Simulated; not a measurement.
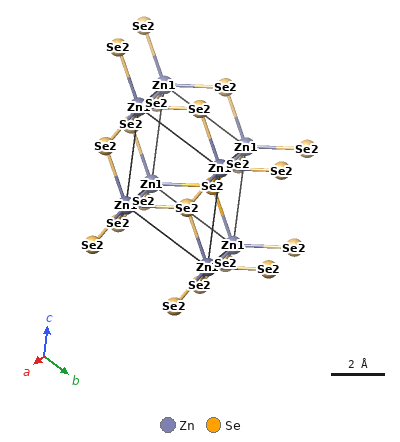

Figure 1. The structure as given in the input (ball-and-stick view of the reduced cell, seen slightly off an axis; neighbours outside the cell are drawn fainter; atoms are numbered from 1 in the order of the input).

## ZnSe: field-gradient calculation

ZnSe (2 atoms in the cell), computed with DFT, LDA, PAW with the program's default frozen-core files, scalar-relativistic, no spin polarisation.

The structure derives from an entry of the Crystallography Open Database. It belongs to a series of runs on one base structure; here: equal xx and yy strain of -2 %, PAW files. Figures and captions count atoms from 1; the log counts them from 0 in places.

Log
```
Engine: dft, aarch64-unknown-linux-gnu
Pseudopotentials: kind: paw
Pseudopotential: Zn, paw, valence charge 12, recommended cutoff 420 eV (normal), Zn.paw
Pseudopotential: Se, paw, valence charge 16, recommended cutoff 420 eV (normal), Se.paw
Functional definition: SPW92
  exchange = slater_x
  correlation = pw_c
Crystal: 2 atoms, lattice volume = 43.711 Å³
Basis set: ecut = 420 eV, 869 PW (Γ)
Bands: 18, of which v1, the nominal top of the filled ones, is band 14 counted from 1 (13 counted from 0)
Symmetry: 8 space group operations
Space group: I-4m2 (ITA 119), of the structure as read, at distance tolerance 3.5e-5 Å
k-points: 59 of 512 (time reversal used)
Non-local potential: Zn, projectors of the file, l = 0: 2, l = 1: 2, l = 2: 3, l = 3: 1
Non-local potential: Se, projectors of the file, l = 0: 2, l = 1: 2, l = 2: 3, l = 3: 1
PAW form: soft (Blöchl's): semilocal exchange-correlation on the pseudo side does not see the compensation charge
PAW frozen core: Zn, regenerated for the run's functional, and the local potential with it (the file was generated under x = pbe(κ = 0.804, μ = 0.2195149727645171), c = pbe(β = 0.06672455060314922))
PAW frozen core: Se, regenerated for the run's functional, and the local potential with it (the file was generated under x = pbe(κ = 0.804, μ = 0.2195149727645171), c = pbe(β = 0.06672455060314922))
PAW one-centre angular grid: Zn, 590 points (default); XC on 64 Gauss nodes
PAW one-centre angular grid: Se, 590 points (default); XC on 64 Gauss nodes
Initial density: superposition of atomic densities (neutral atoms: chi_scale 0, normalization atom), corrected by the library's trained network
Initial wavefunctions: pseudopotential atomic-orbital guess
Functional: x = slater, c = lda
SCF iter   1: F=—  HF=-8630.849542 eV  |F-HF|=—  |Δ(HF+E_count)|=         —  Δρ=5.37e-3  dr2=7.17e-3  ethr=1.77e-3  ⟨swp⟩=5.9  Hψ=5529  notcnv=0
preconditioner: auto → none  [insulator: Δε(μ)=1.133 eV  Ē_g=12.057 eV  σ=0.030 eV  W_gap=1.00  n_scr=14 (ndim 8)  ℏωp=23.8 eV  f_vac=0.107  D(μ)=0.00/eV (n_scr^D=0)  ε∞_Penn≈4.9]
SCF iter   2: F=—  HF=-8630.847333 eV  |F-HF|=—  |Δ(HF+E_count)|=   2.21e-3  Δρ=2.02e-3  dr2=8.69e-4  ethr=2.56e-5  ⟨swp⟩=2.0  Hψ=2242  notcnv=0
SCF iter   3: F=—  HF=-8630.847230 eV  |F-HF|=—  |Δ(HF+E_count)|=   1.03e-4  Δρ=1.43e-3  dr2=3.91e-4  ethr=3.11e-6  ⟨swp⟩=2.0  Hψ=1629  notcnv=0
SCF iter   4: F=—  HF=-8630.847128 eV  |F-HF|=—  |Δ(HF+E_count)|=   1.02e-4  Δρ=2.59e-4  dr2=2.50e-5  ethr=1.40e-6  ⟨swp⟩=2.0  Hψ=1529  notcnv=0
SCF iter   5: F=—  HF=-8630.847117 eV  |F-HF|=—  |Δ(HF+E_count)|=   1.08e-5  Δρ=2.00e-5  dr2=1.87e-7  ethr=8.93e-8  ⟨swp⟩=2.0  Hψ=1542  notcnv=0
SCF iter   6: F=-8630.847117 eV  HF=-8630.847117 eV  |F-HF|=3.21e-8  |Δ(HF+E_count)|=   5.89e-8  Δρ=5.30e-6  dr2=7.75e-9  ethr=3.57e-10  ⟨swp⟩=10.0  Hψ=7962  notcnv=0
SCF 1 converged in 6 iterations: F = -8630.847117 eV  dr2 = 7.75e-9
  Residual-converged pass: ⟨swp⟩=1.0  Hψ=1310  notcnv=0  max |occ|·‖R‖ = 7.0e-9 eV (tolerance 1.0e-8 eV)  dr2=7.75e-9  dr2_onsite=3.12e-8  max |Δocc| = 9.5e-18
  greatest PAW one-centre occupation: 1.000 electrons in one spin orbital (limit 2), on the Se atom at site 1 (counted from 0), in its partial waves of l = 2
```

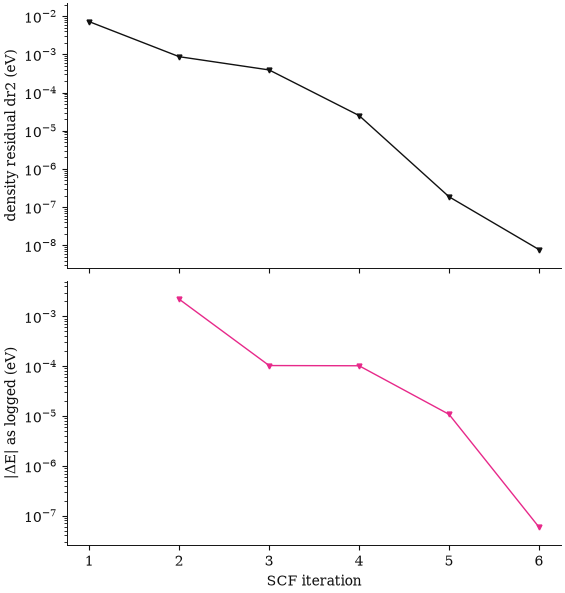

Figure 2. Convergence of the self-consistent field: density residual dr2 and size of the energy change against the SCF iteration. The residual falls at every step.

```
SCF converged after 6 iterations
Free energy (F): -8630.847117 eV
Harris-Foulkes:  -8630.847117 eV  (|F-HF|=3.21e-8)
Internal energy: -8630.847117 eV  (E = F + TS)
E sigma→0 (E₀):  -8630.847117 eV
Fermi energy:    7.640783 eV
--- Per-component energies (eV) ---
  E_band       = -381.602331
  E_kinetic    = 251.792020
  E_local      = -4342.417786  (includes V_loc(G=0)·N_el)
  E_nonlocal   = 27.460383
  E_hartree    = 2009.189125
  E_xc         = -239.574485
  E_vxc        = -152.622785  (∫ρ·V_xc dr)
  E_paw        = -3583.066866  (= ΣΔE_a)
  E_vpaw       = -184.197483  (= ΣTr[D̂ρ^β])
  E_aug_tail   = -0.000948  (compensation charges beyond the density's cutoff)
  E_ewald      = -2758.003064
  E_core_change = 3.774504  (= ΣΔE_core)
  E_smearing   = -0.000000  (= −TS)
  E_closure    = 0.000000  (closes the sum)
  Σ components = -8630.847117   (vs F -8630.847117, Δ=0.00e0)
--- Forces (eV/Å), atoms counted from 1 ---
  atom   1  Zn     0.00000000     0.00000000     0.00000000
  atom   2  Se    -0.00000000     0.00000000    -0.00000000
  max |Σ_I F_I| component: 1.39e-16 eV/Å
--- Stress (GPa, compression-positive) ---
       -0.645241      -0.000000       0.000000
        0.000000      -0.645241      -0.000000
        0.000000      -0.000000      -1.465567
  P = ⅓ Tr σ = -0.9187 GPa (-9.187 kbar)
--- PAW observables at the nuclei: V_zz in 10²¹ V/m², potentials from the cell's mean, atoms counted from 1 ---
  atom   1  Zn V_zz =    -0.355644   η = 0.0000   by run symmetry: allowed
            electrostatic potential = -3942.366818 V   contact ρ = 165745.445916 e/Å³
  atom   2  Se V_zz =    +0.886026   η = 0.0000   by run symmetry: allowed
            electrostatic potential = -4709.901963 V   contact ρ = 261617.920302 e/Å³
--- Band table (eV; the first three rows and the last of 59) ---
  k-point 0: bands = ["-40.1160", "-40.1160", "-40.1126", "-40.1118", "-40.1075", "-6.5668", "0.2018", "0.2112", "0.2112", "0.6023", "0.6075", "6.9650", "7.0459", "7.0459", "8.2132", "12.7236", "12.7236", "12.7317"]
  k-point 1: bands = ["-40.1160", "-40.1160", "-40.1126", "-40.1118", "-40.1075", "-6.4580", "0.2107", "0.2234", "0.2285", "0.6011", "0.6053", "5.6119", "6.8206", "6.8869", "9.2456", "12.6588", "12.9980", "12.9983"]
  k-point 2: bands = ["-40.1160", "-40.1159", "-40.1126", "-40.1117", "-40.1075", "-6.1741", "0.2550", "0.2666", "0.2670", "0.6043", "0.6051", "3.7993", "6.4568", "6.5501", "9.6794", "13.3113", "13.4242", "13.5748"]
  k-point 58: bands = ["-40.1156", "-40.1156", "-40.1128", "-40.1119", "-40.1073", "-5.4356", "0.2192", "0.4837", "0.4837", "0.6563", "0.7815", "1.9358", "4.7472", "4.7472", "9.8103", "10.4718", "17.6838", "18.3960"]
```

File rho_z.tsv
```
# z_ang	rho[e/angstrom^3]
# format = dft-planar-average/11
# lattice	0.000000000	2.777124000	2.833800000
# lattice	2.777124000	0.000000000	2.833800000
# lattice	2.777124000	2.777124000	0.000000000
# sites	2
# site	30	0.000000000	0.000000000	0.000000000
# site	34	4.165686000	4.165686000	4.250700000
0.000000	1.332571e0
0.145461	1.152027e0
0.290922	8.095776e-1
0.436383	4.978844e-1
0.581844	3.015448e-1
0.727305	1.971571e-1
0.872766	1.419266e-1
1.018227	1.111718e-1
1.163688	9.575468e-2
1.309149	9.174706e-2
1.454610	9.620552e-2
1.600071	1.084538e-1
1.745532	1.284993e-1
1.890993	1.562993e-1
2.036454	1.964893e-1
2.181915	2.640537e-1
2.327376	3.866920e-1
2.472837	6.018455e-1
2.618298	9.259851e-1
2.763759	1.287505e0
2.909220	1.516459e0
3.054681	1.481413e0
3.200142	1.239279e0
3.345603	9.899953e-1
3.491063	9.059222e-1
3.636524	1.030736e0
3.781985	1.248262e0
```

File v_z.tsv
```
# z_ang	v_es[eV]	v_tot[eV]
# format = dft-planar-average/11
# xc	lda
# density_cutoff_ev	1680
# datasets	Zn=:simpson_from_first_knot:soft:shift=-1931363	Se=:simpson_from_first_knot:soft:shift=-2261459
# lattice	0.000000000	2.777124000	2.833800000
# lattice	2.777124000	0.000000000	2.833800000
# lattice	2.777124000	2.777124000	0.000000000
# sites	2
# site	30	0.000000000	0.000000000	0.000000000
# site	34	4.165686000	4.165686000	4.250700000
0.000000	4.279751e-1	-1.152399e1
0.145461	1.608337e0	-9.858849e0
0.290922	2.841975e0	-7.997523e0
0.436383	4.081718e0	-6.018246e0
0.581844	5.391369e0	-3.913594e0
0.727305	6.744086e0	-1.794040e0
0.872766	8.080218e0	1.903662e-1
1.018227	9.259003e0	1.841718e0
1.163688	1.007980e1	2.949585e0
1.309149	1.047064e1	3.451743e0
1.454610	1.057848e1	3.507761e0
1.600071	1.045901e1	3.194663e0
1.745532	1.000316e1	2.428955e0
1.890993	9.120992e0	1.145600e0
2.036454	7.988179e0	-4.531575e-1
2.181915	6.925844e0	-2.026013e0
2.327376	6.098343e0	-3.398404e0
2.472837	5.466639e0	-4.594543e0
2.618298	4.951350e0	-5.663583e0
2.763759	4.390159e0	-6.727691e0
2.909220	3.562794e0	-7.976546e0
3.054681	2.495493e0	-9.383002e0
3.200142	1.379923e0	-1.077108e1
3.345603	3.850956e-1	-1.196851e1
3.491063	-3.564094e-1	-1.281681e1
3.636524	-6.766699e-1	-1.311973e1
3.781985	-4.148999e-1	-1.269301e1
```

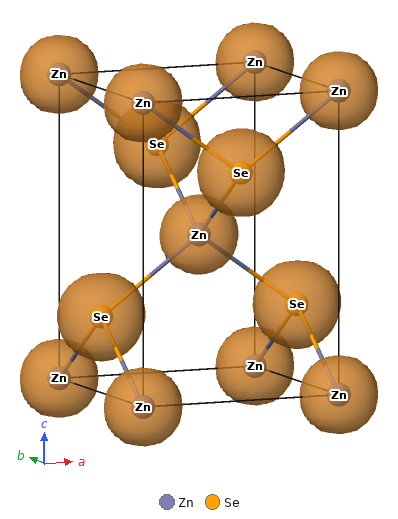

Figure 3. Isosurface of the valence pseudo-density at 1 e/Å³ (orange), seen slightly off an axis. Sticks mark near contacts. The outline is the cell set on symmetry axes. At this value the density breaks into separate islands; it holds about 70 % of the electrons treated as valence. It is pinched off along the Zn–Se (2.42 Å) contacts. On the grid the lowest density along these lines, outside the cores, is 0.45 e/Å³ (Zn–Se, 2.42 Å). In a PAW calculation such maps are meaningful between the atoms, not at the nuclei.

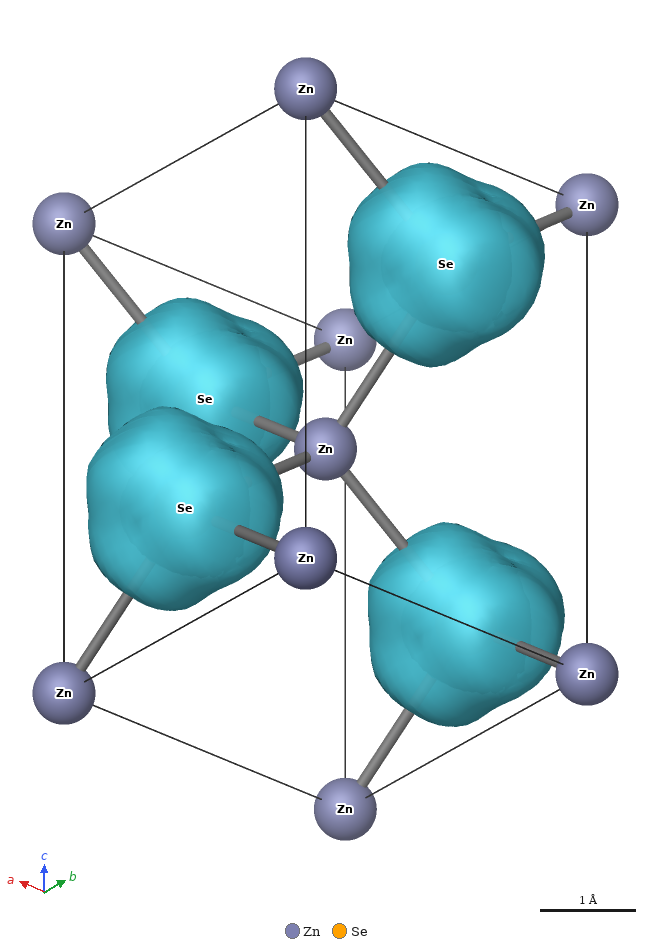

Figure 4. Isosurface of the electron localisation function at 0.75 (cyan), seen at an oblique angle. Only the valence region is drawn (cores and ρ < 0.01 e/Å³ removed). Sticks mark near contacts. The outline is the cell set on symmetry axes. Values along some short contacts: Zn–Se (2.42 Å): the ELF is about 0.60 at the midpoint.

The run was set up as follows.

Input
```yaml
crystal:
  lattice:
    - [0.0, 2.777124, 2.8338]
    - [2.777124, 0.0, 2.8338]
    - [2.777124, 2.777124, 0.0]
  atoms:
    - { symbol: Zn, position: [0.0, 0.0, 0.0] }
    - { symbol: Se, position: [0.75, 0.75, 0.75] }
kpoints:
  mp_grid: { grid: [8, 8, 8] }
scf:
  occupations: { method: fermi_dirac, width: 0.03 }
hamiltonian:
  xc: lda
  pseudopotentials: { kind: paw }
output:
  forces: true
  stress: true
  eigenvalues: true
  efg: { contact_densities: true }
  write_density: true
  write_potential: true
  elf: true
  volumetric_format: npy
```

Launched with:
```bash
dft run input.yaml --threads 1 --pin off --max-ram 3072MiB --backend cpu --events-out ev --progress --plain --runs-dir out
```

Key numbers

```tsv
quantity	value
outcome	converged
space group (tolerance 0.01 Å)	I-4m2 (119)
electrons treated	28
free energy	−8630.8471 eV
Fermi energy	7.641 eV
gap on the k-point mesh	1.17 eV
pressure	−0.92 GPa
field gradient V_zz (10²¹ V/m²)	Zn −0.36, Se 0.89
largest force (length of the vector)	under 0.001 eV/Å
hardware	1 thread of Arm Neoverse V1, 24 GiB of memory available, shared host
wall time	8.3 s
peak memory	0.39 GiB
```
